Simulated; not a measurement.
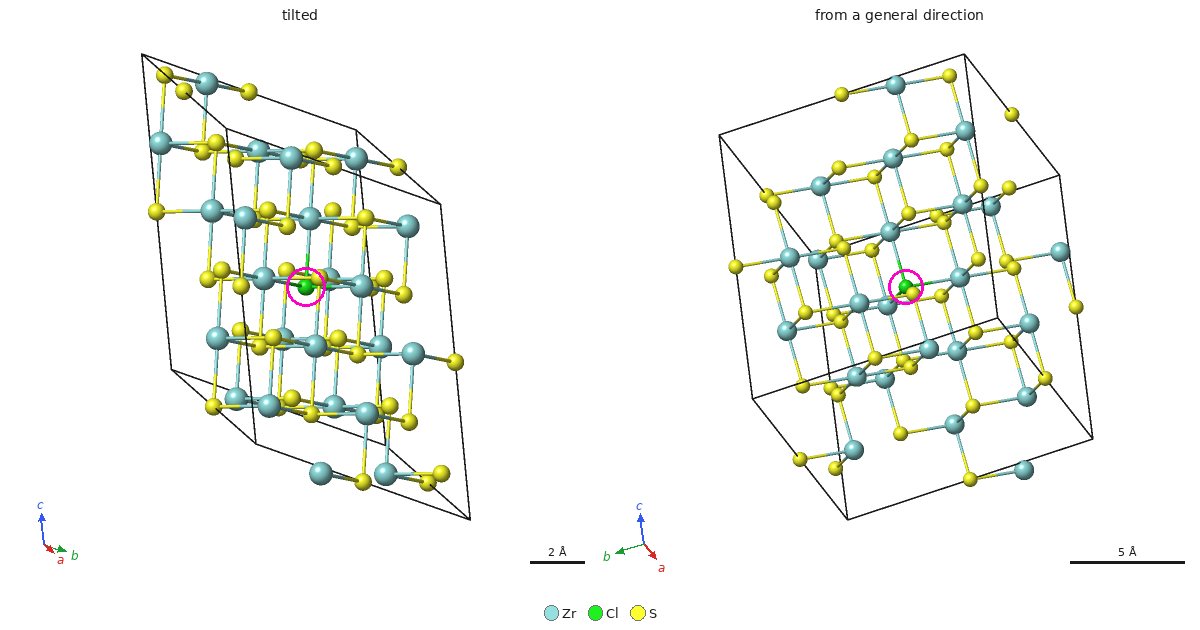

Ball-and-stick representation of a periodic structure, projected slightly off an axis and from a general direction. The wireframe shows the supercell. The host is ZrS₂, in a cell of 48 sites, and the cell is neutral. A ring marks the defect's site.

What defect is present?

Chlorine on a sulfur site (a substitutional impurity). It is bonded to three Zr in a trigonal pyramidal arrangement at about 2.6 Å. Some metal-metal contacts may not be counted.

Source of the structure: a structure listed in the Materials Project, repeated into a supercell with a point defect put in. Earlier steps of the study may have refined or changed the cell and positions. It was set up as input for a calculation with the program.

A run of the PBE relaxation behind this (48 atoms in its input) was stopped at its time limit after 10 min of wall time on 4 threads of Arm Neoverse V1, with a peak memory of 4.1 GiB. The machine was shared, and the program was a development build.
